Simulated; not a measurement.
```
Al N F
1.0
     0.00000    0.00000   -5.01804
     0.00000   -5.42168    0.00000
    -4.69531    2.71084    0.00000
Al N F
6 6 1
Direct
  0.49319 0.33099 0.00000
  0.49319 0.00000 0.33099
  0.49319 0.66901 0.66901
  0.99566 0.32457 0.32457
  0.99566 0.00000 0.67543
  0.99566 0.67543 0.00000
  0.12208 0.35340 0.00000
  0.12208 0.00000 0.35340
  0.12208 0.64660 0.64660
  0.60264 0.34314 0.34314
  0.60264 0.00000 0.65686
  0.60264 0.65686 0.00000
  0.87094 0.00000 0.00000
```

The SCF solution may not be the lowest one; spin-polarised.

The calculation used DFT PBE, scalar-relativistic, plane waves, PAW.

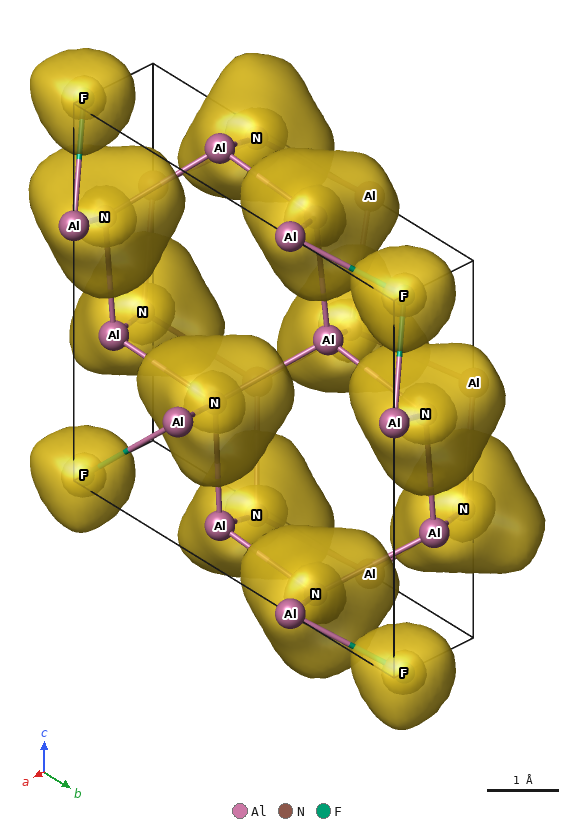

Al₆N₆F (cell with a defect). Isosurface of the ELF at 0.7 (yellow), seen slightly off an axis. Core shells and regions of very low density are left out. Sticks mark near contacts.

> Where are the electrons localised?

The surface consists of six regions on N in which the atom's valence shell and bonds are merged and one region wrapped around F (its valence shell), counted in one cell of 13 atoms. Any copies at cell faces, edges or corners count once. Profiles from the grid: Al–N (1.85 Å): the ELF peaks at about 0.90 between the atoms. Al–F (1.87 Å): the ELF peaks at about 0.80 in the valence shell of F, 0.6 Å from its nucleus, and is about 0.60 at the midpoint.

Timing: the PBE relaxation behind this (13 atoms in its input) took 9.5 s (wall time) on 4 threads of Intel Xeon Platinum 8488C (Sapphire Rapids), with a peak memory of 0.52 GiB. The command was `dft run input.yaml --threads 4 --pin off --max-ram 8192MiB --backend cpu --events-out ev --progress --plain --runs-dir out`. The host was shared, so the time is rough. The program was a development build.
